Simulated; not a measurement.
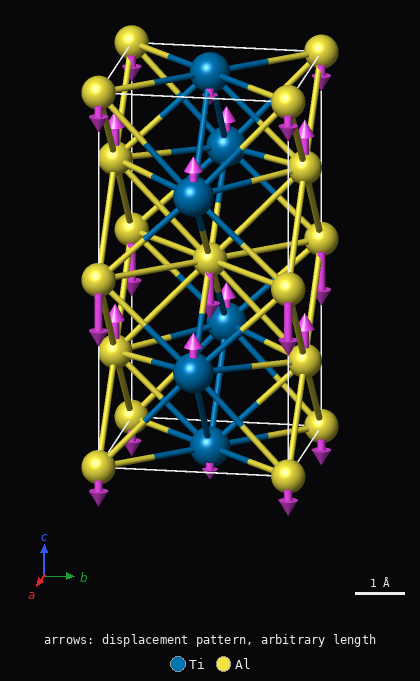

Normal modes of crystalline Ti$_{3}$Al$_{5}$, at the zone centre. The optical levels lie at 183, 189, 194, 195, 236, 239, 253, 270, 275, 278, 285, 291, 293, 305, 318, 325, 330, 335, 340, 354, 363 cm⁻¹. One mode is drawn. Displacements are drawn as pink arrows; their common scale and sign are arbitrary. A ball-and-stick model of the cell of the calculation, seen slightly off an axis.

These are results of an electronic-structure code, DFT LDA, scalar-relativistic, plane waves, PAW, not measurements. (plane-wave cutoff 420 eV; k-point mesh 10 × 10 × 6; occupations fermi dirac; smearing width 0.15 eV; no spin polarisation)

The frequencies depend somewhat on the k-mesh and the smearing.

### To which level does it belong?

The level at 340 cm⁻¹. This is the B₁u mode, optical level 19 of 21, counted from below, infrared-active by symmetry. The Al (1c) and Al (1h) and Al (1a) and Ti (1f) sublattices move against the Al (2s) and Ti (2r) sublattices, along c; the kinetic energy is shared as Al 75 %, Ti 25 %. In this calculation the crystal has no gap, so free carriers would screen its infrared response.

Timing: the LDA phonon run behind this took 5.3 min on 4 threads of Arm Neoverse V2, with a peak memory of 2.3 GiB. Command: `dft run input.yaml --threads 4 --pin off --max-ram 12288MiB --backend cpu --events-out ev --progress --plain --runs-dir out`. The host was shared, so the time is rough. The program was a development build.
